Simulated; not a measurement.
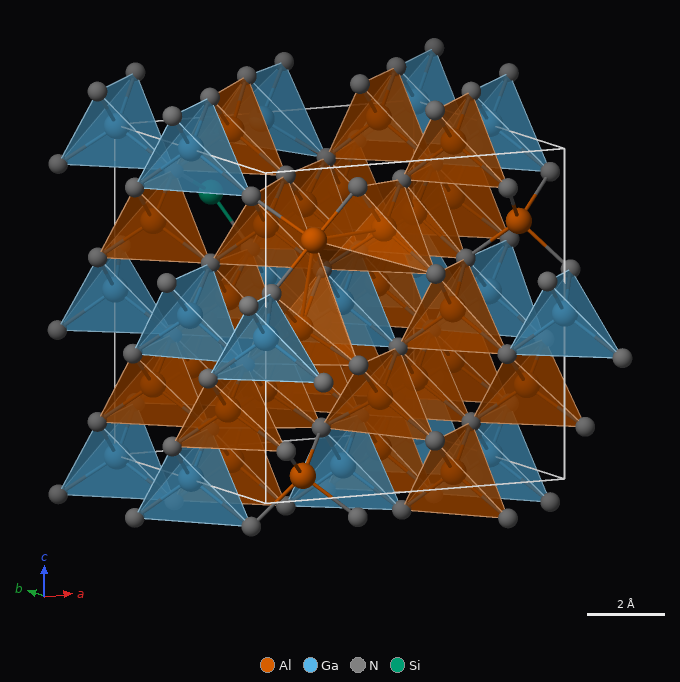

The structure (polyhedral view of the cell of the calculation, seen at an oblique angle; polyhedra are completed across the faces of the cell). An atom can appear more than once, as a periodic image.

Al₂₄Ga₈SiN₃₂: single-point calculation (part 1 of 3)

- system: Al₂₄Ga₈SiN₃₂ (defect cell, 65 atoms in the cell)
- method: DFT PBE, scalar-relativistic, plane waves, PAW, spin-polarised

The structure derives from a Materials Project entry.

### Output
```
Engine: dft, aarch64-unknown-linux-gnu
Pseudopotentials: kind: paw
Pseudopotential: Al, paw, valence charge 3, recommended cutoff 420 eV (normal), Al.paw
Pseudopotential: Ga, paw, valence charge 13, recommended cutoff 420 eV (normal), Ga.paw
Pseudopotential: N, paw, valence charge 5, recommended cutoff 420 eV (normal), N.paw
Pseudopotential: Si, paw, valence charge 4, recommended cutoff 420 eV (normal), Si.paw
Functional definition: PBE
  parameter kappa = 0.804
  parameter beta = 0.06672455060314922
  exchange = pbe_x(kappa = kappa, mu = beta*pi^2/3)
  correlation = pbe_c(beta = beta)
Crystal: 65 atoms, lattice volume = 682.141 Å³
Basis set: ecut = 420 eV, 13301 PW (Γ), exchange–correlation on 120×120×120 points (8 copies of the dense FFT grid, shifted against one another)
Bands: 236, of which v1, the nominal top of the filled ones, is band 170 counted from 1 (169 counted from 0)
Symmetry: 1 space group operations
Space group: P1 (ITA 1), of the structure as read, at distance tolerance 8.8e-5 Å
Magnetic group: BNS 1.1 (UNI 1), of the structure as read, at distance tolerance 8.8e-5 Å
k-points: 8
Non-local potential: Al, projectors of the file, l = 0: 2, l = 1: 2, l = 2: 1
Non-local potential: Ga, projectors of the file, l = 0: 2, l = 1: 2, l = 2: 3, l = 3: 1
Non-local potential: N, projectors of the file, l = 0: 2, l = 1: 2, l = 2: 1
Non-local potential: Si, projectors of the file, l = 0: 2, l = 1: 2, l = 2: 2
PAW form: soft (Blöchl's): semilocal exchange-correlation on the pseudo side does not see the compensation charge
PAW one-centre angular grid: Al, 110 points (default); XC on 64 Gauss nodes
PAW one-centre angular grid: Ga, 590 points (default); XC on 64 Gauss nodes
PAW one-centre angular grid: N, 110 points (default); XC on 64 Gauss nodes
PAW one-centre angular grid: Si, 110 points (default); XC on 64 Gauss nodes
Initial density: superposition of atomic densities (chi_scale 0.1, normalization cell, long waves kept (reshape's long-wave potential 0.20 eV rms))
Starting moments: Σ|m| = 1.4 μB on 7 of 65 sites
Initial wavefunctions: pseudopotential atomic-orbital guess
Functional: x = pbe(κ = 0.804, μ = 0.2195149727645171), c = pbe(β = 0.06672455060314922)
SCF iter   1: F=—  HF=-56190.746678 eV  |F-HF|=—  |Δ(HF+E_count)|=         —  Δρ=6.71e-2 (↑6.55e-2 ↓6.71e-2)  dr2=1.33e2  dr2_m=7.71e-2  M=0.000 μB ∫|m|=0.202 μB  β_m=0.30  ethr=3.10e-3  ⟨swp⟩=5.2  Hψ=14647  notcnv=0  defer=537
preconditioner: auto → Resta (q_TF=auto, 2.429 Å⁻¹)  ε∞=3.7  [insulator: Δε(μ)=2.110 eV  Ē_g=15.818 eV  σ=0.050 eV  W_gap=1.00  n_scr=170 (ndim 8)  ℏωp=26.2 eV  f_vac=0.000  D(μ)=0.00/eV (n_scr^D=0)  ε∞_Penn≈3.7]
spin=Collinear: Resta preconditioning applied to the charge; magnetization (m = ρ↑ − ρ↓) channel mixes plain (no charge-response kernel on spin).
SCF iter   2: F=—  HF=-56161.142643 eV  |F-HF|=—  |Δ(HF+E_count)|=    2.96e1  Δρ=3.47e-2 (↑3.38e-2 ↓3.47e-2)  dr2=3.49e1  dr2_m=3.96e-2  M=0.000 μB ∫|m|=0.166 μB  β_m=0.30  ethr=3.10e-3  ⟨swp⟩=3.0  Hψ=7217  notcnv=0  defer=960
SCF iter   3: F=—  HF=-56151.861472 eV  |F-HF|=—  |Δ(HF+E_count)|=    9.28e0  Δρ=1.67e-2 (↑1.67e-2 ↓1.66e-2)  dr2=4.25e0  dr2_m=2.07e-2  M=0.000 μB ∫|m|=0.141 μB  β_m=0.30  ethr=3.10e-3  ⟨swp⟩=3.4  Hψ=6270  notcnv=0  defer=961
SCF iter   4: F=—  HF=-56151.044371 eV  |F-HF|=—  |Δ(HF+E_count)|=   8.17e-1  Δρ=3.51e-3 (↑3.51e-3 ↓3.19e-3)  dr2=1.78e-1  dr2_m=1.10e-2  M=0.000 μB ∫|m|=0.107 μB  β_m=0.30  ethr=1.25e-3  ⟨swp⟩=2.6  Hψ=4420  notcnv=0  defer=965
SCF iter   5: F=—  HF=-56151.081461 eV  |F-HF|=—  |Δ(HF+E_count)|=   3.71e-2  Δρ=2.16e-3 (↑2.16e-3 ↓2.03e-3)  dr2=6.78e-2  dr2_m=5.96e-3  M=0.000 μB ∫|m|=0.083 μB  β_m=0.30  ethr=5.24e-5  ⟨swp⟩=2.1  Hψ=4799  notcnv=0  defer=966
SCF iter   6: F=—  HF=-56151.103645 eV  |F-HF|=—  |Δ(HF+E_count)|=   2.22e-2  Δρ=1.01e-3 (↑9.24e-4 ↓1.01e-3)  dr2=5.55e-3  dr2_m=3.28e-3  M=0.000 μB ∫|m|=0.064 μB  β_m=0.30  ethr=1.99e-5  ⟨swp⟩=2.0  Hψ=4423  notcnv=0  defer=966
SCF iter   7: F=—  HF=-56151.107224 eV  |F-HF|=—  |Δ(HF+E_count)|=   3.58e-3  Δρ=6.26e-4 (↑5.98e-4 ↓6.26e-4)  dr2=1.54e-3  dr2_m=1.82e-3  M=0.000 μB ∫|m|=0.050 μB  β_m=0.30  ethr=1.63e-6  ⟨swp⟩=2.0  Hψ=4328  notcnv=0  defer=966
Mixer restart at iter 7: flushing history
spin-set hold released at iteration 7 (site moments contracting): the magnetisation degrees of freedom join the quasi-Newton model from the next iteration; the mixer history was flushed
SCF iter   8: F=—  HF=-56151.108121 eV  |F-HF|=—  |Δ(HF+E_count)|=   8.97e-4  Δρ=4.65e-4 (↑4.45e-4 ↓4.65e-4)  dr2=8.13e-4  dr2_m=1.01e-3  M=0.000 μB ∫|m|=0.040 μB  β_m=0.65  ethr=4.52e-7  ⟨swp⟩=2.0  Hψ=2842  notcnv=0  defer=966
SCF iter   9: F=—  HF=-56151.109468 eV  |F-HF|=—  |Δ(HF+E_count)|=   1.35e-3  Δρ=6.32e-5 (↑6.32e-5 ↓4.43e-5)  dr2=4.77e-5  dr2_m=9.48e-6  M=0.000 μB ∫|m|=0.007 μB  β_m=0.68  ethr=2.39e-7  ⟨swp⟩=2.0  Hψ=5530  notcnv=0  defer=966
SCF iter  10: F=—  HF=-56151.109176 eV  |F-HF|=—  |Δ(HF+E_count)|=   2.92e-4  Δρ=2.87e-5 (↑2.16e-5 ↓2.87e-5)  dr2=9.84e-6  dr2_m=1.70e-6  M=0.000 μB ∫|m|=0.003 μB  β_m=0.75  ethr=1.40e-8  ⟨swp⟩=2.0  Hψ=6288  notcnv=0  defer=966
SCF iter  11: F=—  HF=-56151.109180 eV  |F-HF|=—  |Δ(HF+E_count)|=   4.07e-6  Δρ=7.71e-6 (↑7.71e-6 ↓6.90e-6)  dr2=8.66e-7  dr2_m=1.02e-7  M=0.000 μB ∫|m|=0.001 μB  β_m=0.74  ethr=2.89e-9  ⟨swp⟩=2.0  Hψ=5529  notcnv=0  defer=966
SCF iter  12: F=—  HF=-56151.109180 eV  |F-HF|=—  |Δ(HF+E_count)|=   2.15e-7  Δρ=2.00e-6 (↑1.89e-6 ↓2.00e-6)  dr2=9.52e-8  dr2_m=5.97e-9  M=0.000 μB ∫|m|=0.000 μB  β_m=0.72  ethr=2.94e-11  ⟨swp⟩=16.2  Hψ=26516  notcnv=0
SCF iter  13: F=—  HF=-56151.109180 eV  |F-HF|=—  |Δ(HF+E_count)|=   1.38e-8  Δρ=6.69e-7 (↑6.52e-7 ↓6.69e-7)  dr2=6.02e-9  dr2_m=9.69e-10  M=0.000 μB ∫|m|=0.000 μB  β_m=0.86  ethr=2.80e-11  ⟨swp⟩=3.0  Hψ=9069  notcnv=0
SCF iter  14: F=-56151.109180 eV  HF=-56151.109180 eV  |F-HF|=3.65e-9  |Δ(HF+E_count)|=   7.25e-9  Δρ=4.19e-7 (↑4.10e-7 ↓4.19e-7)  dr2=4.32e-9  dr2_m=6.81e-11  M=0.000 μB ∫|m|=0.000 μB  ethr=1.77e-12  ⟨swp⟩=3.0  Hψ=8550  notcnv=0
SCF 1 converged in 14 iterations: F = -56151.109180 eV  dr2 = 4.32e-9
  greatest PAW one-centre occupation: 0.997 electrons in one spin orbital (limit 2), on the Ga atom at site 28 (counted from 0), in its partial waves of l = 2
```

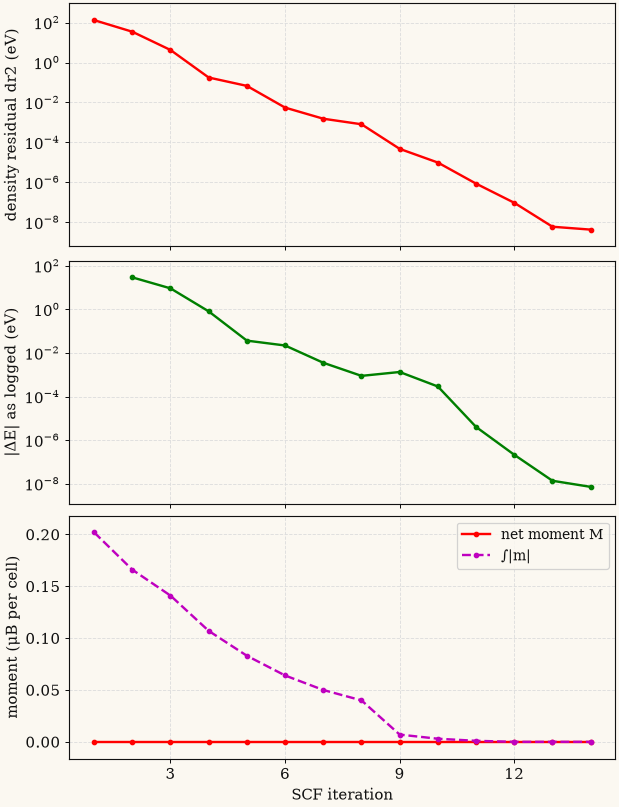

Convergence of the self-consistent field: density residual dr2, size of the energy change and magnetic moment against the SCF iteration. The residual falls at every step. The net moment stays at 0.0 μB per cell, and ∫|m| falls to zero.

```
WARN: the starting moments were not kept: the SCF closed with an absolute magnetisation of 2.3e-5 μB, where they sum to 1.4 μB in size (7 sites). That is at most 0.1 of that sum. Measured as dr2_m measures the in/out step, that magnetisation stands 1.5e-11 eV from none, at or under the dr2_threshold of 1.0e-7 eV: it is no larger than a step whose dr2_m would equal this threshold. The system may hold no moment; this SCF shows only that its start led to no more than that. To try another start: raise the starting moments (crystal.atoms[].spin, magnetization.per_species, magnetization.initial_magnetization, or on a non-collinear deck that types none of these the spinor_matrix: blocks that start its atoms; where the total moment is fixed, keep their sum and leave initial_magnetization as it is; typed ones take the place of any that the run laid by itself, positive ones on a crystal's lanthanoids without a Hubbard term where scf.initial_density.shell_occupations: [] is typed) or, if the notice of its spin-set hold's release reads "site moments contracting" or "site moments show no strong build", lengthen the hold (scf.mixing.spin_hold: { on: { confirm: 4 } }). Each may lead to a state that holds a moment. A second SCF, from the converged charge density, with the starting moments and any scf.initial_density.shell_occupations laid on it anew, would have followed, and was not run: the deck does not ask for one (magnetization.retry_lost_moments is false, the default). To let it run, set magnetization.retry_lost_moments: true and run the deck again, where that key's refused combinations let it; where memory then withholds it, that run's warning says so.
SCF converged after 14 iterations
Magnetization: 0.0000 μB (170.0000 up, 170.0000 down)
Absolute magnetization: 0.0000 μB (∫|ρ↑−ρ↓|, with the PAW one-centre terms)
Spin contamination: 0.0000 ħ² per cell (⟨S²⟩ above its minimum at these occupations)
Per-site moments (μB) at R_I (Å): [(2.7177928210018263e-8, 0.749639735395828), (1.2600103965638512e-8, 0.756131155551497), (-1.5145825333052668e-7, 0.7781285871770535), (4.5175498115280985e-8, 0.7566146175265225), (-4.710572057374938e-9, 0.772668348265659), (-2.8220196544760534e-9, 0.7712300989663279), (1.7128677549060084e-8, 0.7646403331417195), (1.7418413793345878e-8, 0.772217168172593), (2.25499022633831e-8, 0.7625960409385031), (-2.3238354906291774e-7, 0.7627546266267392), (1.5801052494270155e-8, 0.7563116743226469), (6.542463253647662e-8, 0.7650505042144929), (-3.2156320320883544e-10, 0.7705279256800035), (2.2537495863521775e-8, 0.7626379513952107), (-1.316835963406492e-9, 0.7752780220649368), (1.5786221151167923e-8, 0.7562132163391239), (-2.9077638256242938e-9, 0.7712743257689547), (1.338637785292103e-8, 0.7561206162855594), (1.7333648515603274e-8, 0.7723502798042284), (4.520851375260365e-8, 0.7562517679731119), (-4.744969136965282e-9, 0.7726538646870716), (2.631488229648512e-8, 0.74953587626424), (1.707862463447687e-8, 0.7645552743892915), (-1.518086133742794e-7, 0.7781222157650457), (3.5006515711834946e-8, 0.8054047887017841), (6.899735148499833e-9, 0.7973784847283892), (1.8486837609811467e-8, 0.7955614702798497), (-6.9236580765357736e-9, 0.7992273601252253), (-3.323363928655057e-8, 0.8258112211178075), (3.4687053215778816e-8, 0.805388306212065), (4.003127234449902e-8, 0.7992695154478873), (1.8588698671912288e-8, 0.7955184238474279), (2.8797557914972476e-8, 0.7562735749529151), (6.130004495363615e-8, 0.7961343964496974), (-1.5043683575912794e-7, 0.7625960409385031), (3.461209981806091e-8, 0.7437897058254189), (4.6641131889237534e-8, 0.7712743257689547), (4.395047778514778e-8, 0.7561206162855594), (5.446742240517206e-8, 0.7723502798042284), (4.313194828032115e-8, 0.7747114574363972), (7.18798674917933e-8, 0.7664522586223398), (-1.0948865795644092e-6, 0.74953587626424), (4.8419616519577166e-8, 0.7645315604040831), (-1.5697646227630172e-7, 0.7650505042144929), (3.083752884391949e-8, 0.7738048770929661), (7.34900034373407e-8, 0.7664990870761614), (2.2376932775734462e-8, 0.777981575789122), (4.78037661698096e-8, 0.7645841609801406), (4.223359793903639e-8, 0.756131155551497), (6.252736696786191e-8, 0.7962431806981531), (4.357190600357081e-8, 0.7748292102680576), (-1.215780179266337e-8, 0.7435914018761697), (4.66032226478685e-8, 0.7712300989663279), (2.61143815434869e-8, 0.7562132163391239), (5.484834021655383e-8, 0.772217168172593), (-1.4987068388080232e-7, 0.7626379513952107), (7.80991111200722e-9, 0.7736377342328056), (-1.897804171081174e-8, 0.7627546266267392), (6.304293467596701e-8, 0.7668485215273411), (1.1109475600437076e-7, 0.7748907238976729), (2.0931747664211273e-7, 0.7705279256800035), (9.433849865491306e-9, 0.7736030291375006), (1.0236425074678499e-8, 0.7752780220649368), (6.494339679853804e-8, 0.7667925257823859), (4.0174693197455194e-10, 0.7435914018761697)]
Free energy (F): -56151.109180 eV
Harris-Foulkes:  -56151.109180 eV  (|F-HF|=3.65e-9)
Internal energy: -56151.109180 eV  (E = F + TS)
E sigma→0 (E₀):  -56151.109180 eV
Fermi energy:    10.769161 eV
--- Per-component energies (eV) ---
  E_band       = 311.003660
  E_kinetic    = 5880.983943
  E_local      = -24277.478564  (includes V_loc(G=0)·N_el)
  E_nonlocal   = 5163.050591
  E_hartree    = 10668.508644
  E_xc         = -3539.808307
  E_vxc        = -3724.296782  (∫ρ·V_xc dr)
  E_paw        = -31766.370993  (= ΣΔE_a)
  E_vpaw       = -4068.276833  (= ΣTr[D̂ρ^β])
  E_aug_tail   = 0.002558  (compensation charges beyond the density's cutoff)
  E_ewald      = -18279.997052
  E_smearing   = -0.000000  (= −TS)
  E_closure    = 0.000000  (closes the sum)
  Σ components = -56151.109180   (vs F -56151.109180, Δ=0.00e0)
```

Timing: the run behind this (65 atoms in its input) needed 4.7 min on 8 threads of Arm Neoverse N1, with a peak memory of 6.3 GiB. The command was `dft run input.yaml --threads 8 --pin off --max-ram 16384MiB --backend cpu --events-out ev --progress --plain --runs-dir out`. The host was shared, and the program was a development build.
